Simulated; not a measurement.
# KI (Fm-3m): notebook

One crystal, KI, is run at these levels: PBE; tasks: relaxation of the atoms.

Program: an electronic-structure code. These are calculated values, not measurements. Logs are shortened: lines on timing, memory, paths and dates and some standing lists are left out, and cuts for length are marked.

### Step 1. The undisturbed crystal

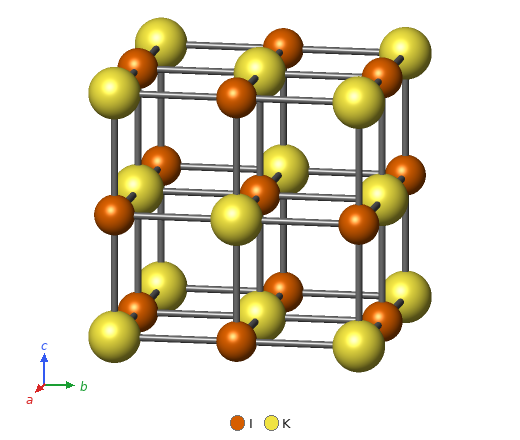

The structure, seen slightly off an axis (iodine orange, potassium yellow).

### Step 2. Relaxation of the atoms, PBE (strained by -2 %)

The input, input.yaml:

```yaml
crystal:
  lattice:
    - [0.0, 3.532775, 3.4621195]
    - [3.532775, 0.0, 3.4621195]
    - [3.532775, 3.532775, 0.0]
  atoms:
    - { symbol: I, position: [0.5, 0.5, 0.5] }
    - { symbol: K, position: [0.0, 0.0, 0.0] }
hamiltonian:
  xc: pbe
  pseudopotentials: { kind: paw }
kpoints:
  mp_grid: { grid: [7, 7, 7] }
scf:
  occupations: { method: fermi_dirac, width: 0.05 }
output:
  forces: true
  stress: true
  eigenvalues: true
relax:
  f_tol: 0.01
  max_steps: 40
```

Potentials or basis: built-in PAW.

On the command line:

```bash
$ dft run input.yaml --threads 2 --pin off --max-ram 5632MiB --backend cpu --events-out ev --progress --plain --runs-dir out
```

Log:

```text
Warning: output.stress: scf.convergence.dr2_threshold = 1e-7 eV (the SCF's general default) is looser than the 2e-10 eV advised for a printed stress (1e-10 eV for each atom of the cell: 2). What an SCF threshold leaves in a stress goes as its square root, and in the free energy as the threshold itself, and one threshold admits the most on a small cell: of the crystals measured, under no hybrid functional and no lock of the moments, on runs that ended without the residual-converged pass, on stresses that held no estimate of that error, the worst erred by over 100 MPa in a component at 1e-7 eV an atom and by under 5 at 1e-10. Every solve of this run answers to scf.convergence.dr2_threshold, and the tensor of one is reported: a single SCF on the reported geometry and on this run's grids (its basis.xc_grid and basis.ecutrho_ratio typed), with scf.convergence.dr2_threshold at 2e-10 eV or tighter, prints it and tightens no other solve. Else set scf.convergence.dr2_threshold to 2e-10 eV or tighter. The threshold is an SCF's pass mark: one that does not reach it within its budget of iterations ends unconverged, or closes short of it on a stop that the run arms, and scf.convergence.dr2_threshold's page says what that costs each kind of run
Warning: RAYON_NUM_THREADS=2 ignored (pool sized by the plan → 2); use --threads N
Engine: dft, x86_64-unknown-linux-gnu
Pseudopotentials: kind: paw
Pseudopotential: I, paw, valence charge 17, recommended cutoff 420 eV (normal), I.paw
Pseudopotential: K, paw, valence charge 9, recommended cutoff 420 eV (normal), K.paw
Functional definition: PBE
  parameter kappa = 0.804
  parameter beta = 0.06672455060314922
  exchange = pbe_x(kappa = kappa, mu = beta*pi^2/3)
  correlation = pbe_c(beta = beta)
Crystal: 2 atoms, lattice volume = 86.418 Å³
Basis set: ecut = 420 eV, 1711 PW (Γ), exchange–correlation on 72×72×72 points (8 copies of the dense FFT grid, shifted against one another)
Bands: 17, of which v1, the nominal top of the filled ones, is band 13 counted from 1 (12 counted from 0)
Symmetry: 16 space group operations
Space group: I4/mmm (ITA 139), of the structure as read, at distance tolerance 4.4e-5 Å
k-points: 40 of 343
Non-local potential: I, projectors of the file, l = 0: 2, l = 1: 2, l = 2: 2, l = 3: 2
Non-local potential: K, projectors of the file, l = 0: 3, l = 1: 2, l = 2: 2
PAW form: soft (Blöchl's): semilocal exchange-correlation on the pseudo side does not see the compensation charge
PAW one-centre angular grid: I, 590 points (default); XC on 64 Gauss nodes
PAW one-centre angular grid: K, 110 points (default); XC on 64 Gauss nodes
Initial density: superposition of atomic densities (neutral atoms: chi_scale 0, normalization atom), corrected by the library's trained network
Initial wavefunctions: pseudopotential atomic-orbital guess
Functional: x = pbe(κ = 0.804, μ = 0.2195149727645171), c = pbe(β = 0.06672455060314922)
SCF iter   1: F=—  HF=-9053.680403 eV  |F-HF|=—  |Δ(HF+E_count)|=         —  Δρ=2.43e-4  dr2=3.69e-5  ethr=1.77e-3  ⟨swp⟩=7.4  Hψ=4034  notcnv=0
preconditioner: auto → none  [insulator: Δε(μ)=4.005 eV  Ē_g=13.784 eV  σ=0.050 eV  W_gap=1.00  n_scr=14 (ndim 8)  ℏωp=14.9 eV  f_vac=0.128  D(μ)=0.00/eV (n_scr^D=0)  ε∞_Penn≈2.2]
SCF iter   2: F=—  HF=-9053.679803 eV  |F-HF|=—  |Δ(HF+E_count)|=   6.00e-4  Δρ=2.83e-4  dr2=1.26e-4  ethr=1.42e-7  ⟨swp⟩=3.5  Hψ=2101  notcnv=0
SCF iter   3: F=—  HF=-9053.679765 eV  |F-HF|=—  |Δ(HF+E_count)|=   3.79e-5  Δρ=1.45e-4  dr2=2.85e-5  ethr=1.42e-7  ⟨swp⟩=2.0  Hψ=1200  notcnv=0
SCF iter   4: F=—  HF=-9053.679767 eV  |F-HF|=—  |Δ(HF+E_count)|=   1.58e-6  Δρ=2.23e-5  dr2=5.63e-7  ethr=1.10e-7  ⟨swp⟩=2.0  Hψ=1200  notcnv=0
iter 5 did not close the SCF: its close was put off for the readings that it lacked (scf_convergence_deferred on its scf_iter line)
SCF iter   5: F=-9053.679768 eV  HF=-9053.679768 eV  |F-HF|=6.96e-8  |Δ(HF+E_count)|=   1.07e-6  Δρ=6.76e-6  dr2=6.21e-8  ethr=2.16e-9  ⟨swp⟩=2.0  Hψ=1200  notcnv=0
SCF iter   6: F=-9053.679768 eV  HF=-9053.679768 eV  |F-HF|=2.12e-8  |Δ(HF+E_count)|=   2.44e-8  Δρ=3.24e-6  dr2=1.73e-8  ethr=2.39e-10  ⟨swp⟩=4.0  Hψ=3085  notcnv=0
SCF 1 converged in 6 iterations: F = -9053.679768 eV  dr2 = 1.73e-8
relax step   1: F+E_penalty+E_count = -9053.67976776 eV  Δ(F+E_penalty+E_count) = +0.000e0 eV  max|allowed force component| = 1.041e-28 eV/Å  Δτ_max = 0.0000 Å  (6 SCF iters, accepted)
SCF converged after 6 iterations
Free energy (F): -9053.679768 eV
Harris-Foulkes:  -9053.679768 eV  (|F-HF|=2.12e-8)
Internal energy: -9053.679768 eV  (E = F + TS)
E sigma→0 (E₀):  -9053.679768 eV
Fermi energy:    4.493905 eV
--- Per-component energies (eV) ---
  E_band       = -517.427791
  E_kinetic    = 443.320063
  E_local      = -2807.362698  (includes V_loc(G=0)·N_el)
  E_nonlocal   = -77.358907
  E_hartree    = 1332.527924
  E_xc         = -263.573961
  E_vxc        = -293.925812  (∫ρ·V_xc dr)
  E_paw        = -5599.070923  (= ΣΔE_a)
  E_vpaw       = -447.148365  (= ΣTr[D̂ρ^β])
  E_aug_tail   = -0.000016  (compensation charges beyond the density's cutoff)
  E_ewald      = -2082.161250
  E_smearing   = -0.000000  (= −TS)
  E_closure    = -0.000000  (closes the sum)
  Σ components = -9053.679768   (vs F -9053.679768, Δ=0.00e0)
--- Forces (eV/Å), atoms counted from 1 ---
  atom   1  I      0.00000000    -0.00000000    -0.00000000
  atom   2  K     -0.00000000     0.00000000     0.00000000
  max |Σ_I F_I| component: 1.96e-28 eV/Å
--- Stress (GPa, compression-positive) ---
        0.678309       0.000000       0.000000
        0.000000       0.678309       0.000000
        0.000000       0.000000       1.295854
  P = ⅓ Tr σ = 0.8842 GPa (8.842 kbar)
--- Band table (eV; the first three rows and the last of 40) ---
  k-point 0: bands = ["-40.3227", "-40.3226", "-40.3198", "-40.3195", "-40.3195", "-26.0313", "-9.5234", "-9.5218", "-9.5218", "-8.1058", "2.4256", "2.4256", "2.4318", "6.4414", "8.8860", "8.8860", "9.0090"]
  k-point 1: bands = ["-40.3227", "-40.3226", "-40.3198", "-40.3195", "-40.3195", "-26.0309", "-9.5582", "-9.5230", "-9.5225", "-8.0445", "2.0924", "2.3527", "2.3577", "6.9320", "8.8455", "9.1104", "9.1910"]
  k-point 2: bands = ["-40.3226", "-40.3226", "-40.3198", "-40.3195", "-40.3195", "-26.0299", "-9.6302", "-9.5241", "-9.5235", "-7.9136", "1.5005", "2.1995", "2.2062", "7.6826", "9.2027", "9.6731", "9.7491"]
  k-point 39: bands = ["-40.3227", "-40.3226", "-40.3198", "-40.3194", "-40.3194", "-26.0281", "-9.5711", "-9.5605", "-9.5409", "-7.9277", "1.4650", "1.8739", "2.0221", "7.5875", "8.5566", "10.7290", "10.7373"]
--- Relaxed structure (1 steps of the walk, 1 accepted, 0 SCFs on fresh bases) ---
  F+E_penalty+E_count = -9053.67976776 eV   max|allowed force component| = 1.041e-28 eV/Å
  atoms:
    - { symbol: I, position: [0.49999999999999994, 0.49999999999999994, 0.49999999999999994] }
    - { symbol: K, position: [0.0, 0.0, 0.0] }
```

It took 1.5 s on 2 threads of Intel Xeon Platinum 8488C (Sapphire Rapids), shared host; peak memory 0.46 GiB.

Results:

```yaml
Free_energy: -9053.6798 eV
Pressure_after_relaxing: 0.9 GPa
Band_gap_on_the_k_mesh: 4.01 eV, direct
```

Final structure:
```yaml
crystal:
  lattice:
    - [0.00000, 3.53277, 3.46212]
    - [3.53277, 0.00000, 3.46212]
    - [3.53277, 3.53277, 0.00000]
  atoms:
    - { symbol: I, position: [0.50000, 0.50000, 0.50000] }
    - { symbol: K, position: [0.00000, 0.00000, 0.00000] }
```

Caveat: the relaxation stopped at its first step, so nothing moved; odd divisions of the mesh miss points on the zone boundary, where band edges often lie, so the gap on the mesh can be too wide; spin-orbit coupling is left out, which moves the levels of the heavy elements; the thresholds are loose for stress.

### Step 3. Relaxation of the atoms, PBE (strained by -1 %)

input.yaml, as its differences from that of step 2:

```diff
@@ -2,4 +2,4 @@
   lattice:
-    - [0.0, 3.532775, 3.4621195]
-    - [3.532775, 0.0, 3.4621195]
+    - [0.0, 3.532775, 3.49744725]
+    - [3.532775, 0.0, 3.49744725]
     - [3.532775, 3.532775, 0.0]
```

Potentials or basis: built-in PAW.

On the command line:

```bash
$ dft run input.yaml --threads 2 --pin off --max-ram 5632MiB --backend cpu --events-out ev --progress --plain --runs-dir out
```

Wall time 1.6 s (2 threads of Intel Xeon Platinum 8488C (Sapphire Rapids), shared host); peak memory 0.44 GiB.

Results (log left out):

| Item | Value |
| --- | --- |
| Free energy | -9053.6858 eV |
| Pressure after relaxing | 0.7 GPa |
| Band gap on the k mesh | 3.99 eV, direct |

Stress tensor (GPa, compression positive):
```
0.63 0.00 0.00
0.00 0.63 0.00
0.00 0.00 0.92
```

Final structure:
```
CELL_PARAMETERS angstrom
0.00000 3.53277 3.49745
3.53277 0.00000 3.49745
3.53277 3.53277 0.00000
ATOMIC_POSITIONS crystal
I 0.50000 0.50000 0.50000
K 0.00000 0.00000 0.00000
```

Levels at points of the mesh, in eV from the valence-band top:
| k point | band 11 | band 12 | band 13 | band 14 | band 15 | band 16 |
| --- | --- | --- | --- | --- | --- | --- |
| (0.00, 0.00, 0.00) | 0.00 | 0.00 | 0.00 | 3.99 | 6.48 | 6.48 |

Caveat: the relaxation stopped at its first step, so nothing moved; odd divisions of the mesh miss points on the zone boundary, where band edges often lie, so the gap on the mesh can be too wide; spin-orbit coupling is left out, which moves the levels of the heavy elements; the thresholds are loose for stress. A k mesh can miss the band edges.
